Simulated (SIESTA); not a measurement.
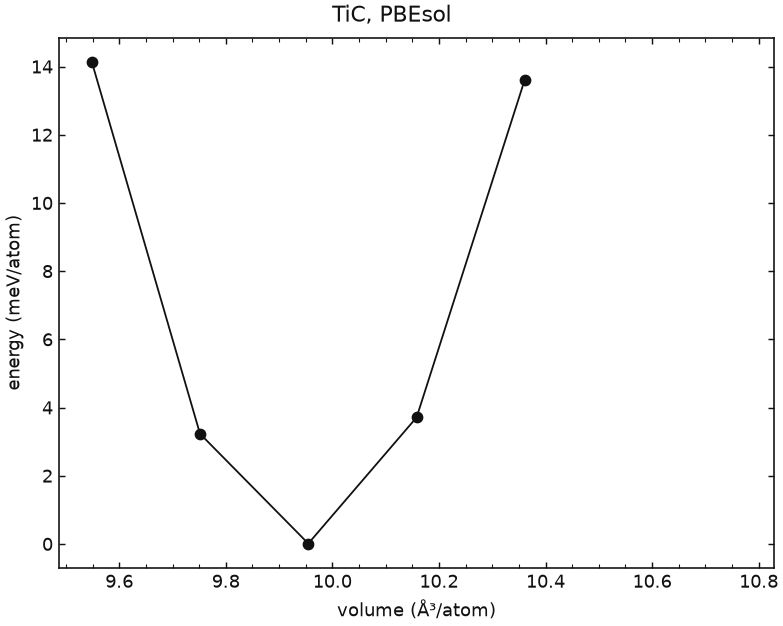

The figure shows the energy against volume for TiC, space group Fm-3m (No. 225).

Structure:
```yaml
crystal:
  lattice:
    - [0.00000, 2.16572, 2.16572]
    - [2.16572, 0.00000, 2.16572]
    - [2.16572, 2.16572, 0.00000]
  atoms:
    - { symbol: Ti, position: [0.00000, 0.00000, 0.00000] }
    - { symbol: C, position: [0.50000, 0.50000, 0.50000] }
```

How it was computed, with SIESTA 5.4.2: DFT in numerical atomic orbitals with pseudopotentials, no spin polarisation; energies at scaled volumes of the given cell, shape and fractions fixed, counted from the fit's minimum, third-order Birch-Murnaghan fit. Level: PBEsol.

- k mesh: 11×11×11
- occupations: Fermi–Dirac
- smearing width: 0.05 eV
- potentials: PseudoDojo 0.4 standard, converted to PSML, two zetas on semicore shells
- program settings: basis DZP, mesh cutoff 800 Ry

The points at volume 10.56 Å³/atom and 10.77 Å³/atom are left out of the plot. What values does the calculation give there?

```json
{"volume (Å³/atom)": "10.56", "energy (meV/atom)": "29.19"}
{"volume (Å³/atom)": "10.77", "energy (meV/atom)": "49.80"}
```

Keep in mind: mulliken charges mean little with such far-reaching orbitals.

A run of the PBEsol equation of state behind this (2 atoms in its input) took 13 min (wall time) on one thread of Intel Xeon Platinum 8375C (Ice Lake). The host was shared with other jobs, which can slow a run.
